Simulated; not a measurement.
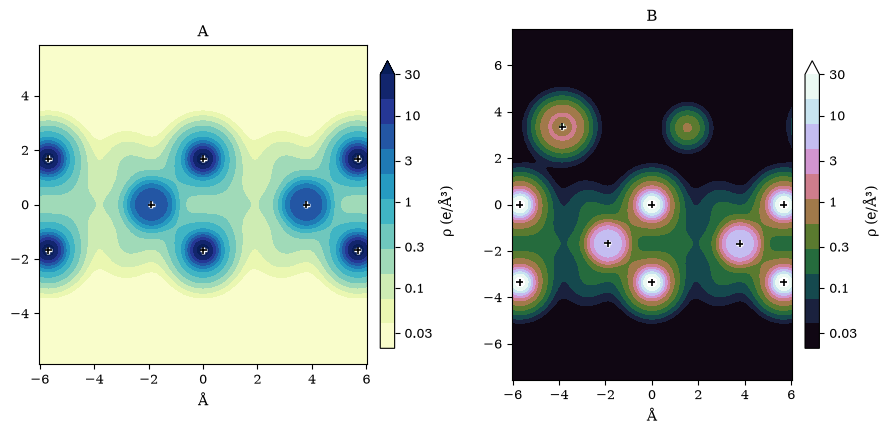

The valence electron density of 2 systems, each on a plane through atoms (crosses mark nuclei in the plane).

These are results of DFT PBE+D3(BJ), scalar-relativistic, plane waves, PAW, not measurements.

System 1: MoSe₂ (slab), the (110) plane of the calculation cell, a cut from vacuum to vacuum. Computed without spin polarisation.

System 2: Mo₄CSe₈SO (slab), the (110) plane of the calculation cell, a cut from vacuum to vacuum. Computed without spin polarisation.

```yaml
crystal:
  lattice:
    - [6.56537, 0.00000, 0.00000]
    - [-3.28269, 5.68578, 0.00000]
    - [0.00000, 0.00000, 21.34159]
  atoms:
    - { symbol: Se, position: [0.66667, 0.33333, 0.37485] }
    - { symbol: Se, position: [0.66667, 0.83333, 0.37485] }
    - { symbol: Se, position: [0.16667, 0.33333, 0.37485] }
    - { symbol: Se, position: [0.16667, 0.83333, 0.37485] }
    - { symbol: Mo, position: [0.50006, 0.49999, 0.45343] }
    - { symbol: Mo, position: [0.50024, 0.00012, 0.45336] }
    - { symbol: Mo, position: [0.99990, 0.49999, 0.45319] }
    - { symbol: Mo, position: [0.99989, 0.99995, 0.45339] }
    - { symbol: Se, position: [0.66733, 0.33357, 0.53181] }
    - { symbol: Se, position: [0.66657, 0.83334, 0.53196] }
    - { symbol: Se, position: [0.16619, 0.33365, 0.53174] }
    - { symbol: Se, position: [0.16681, 0.83283, 0.53164] }
    - { symbol: O, position: [0.92314, 0.82120, 0.68692] }
    - { symbol: C, position: [0.11165, 0.98664, 0.68824] }
    - { symbol: S, position: [0.36365, 0.20886, 0.68920] }
```

**Which map belongs to which system?**

Panel A is system 1, MoSe₂: the plane holds Se and Mo. Mo–Se (2.53 Å): ρ is about 0.53 e/Å³ halfway. Panel B is system 2, Mo₄CSe₈SO: the plane holds Se, Mo and S. Mo–Se (2.53 Å): ρ at the midpoint is about 0.53 e/Å³.

Wall times: PBE+D3(BJ) single point (15 atoms), 14 s on 4 threads of Intel Xeon 6975P-C (Granite Rapids); PBE+D3(BJ) relaxation (12 atoms), 35 s on 4 threads of Arm Neoverse V1. Launch command: `dft run input.yaml --threads 4 --pin off --max-ram 10240MiB --backend cpu --events-out ev --progress --plain --runs-dir out`. This isn't a like-for-like benchmark. The hosts were shared with other jobs. The program was a development build.
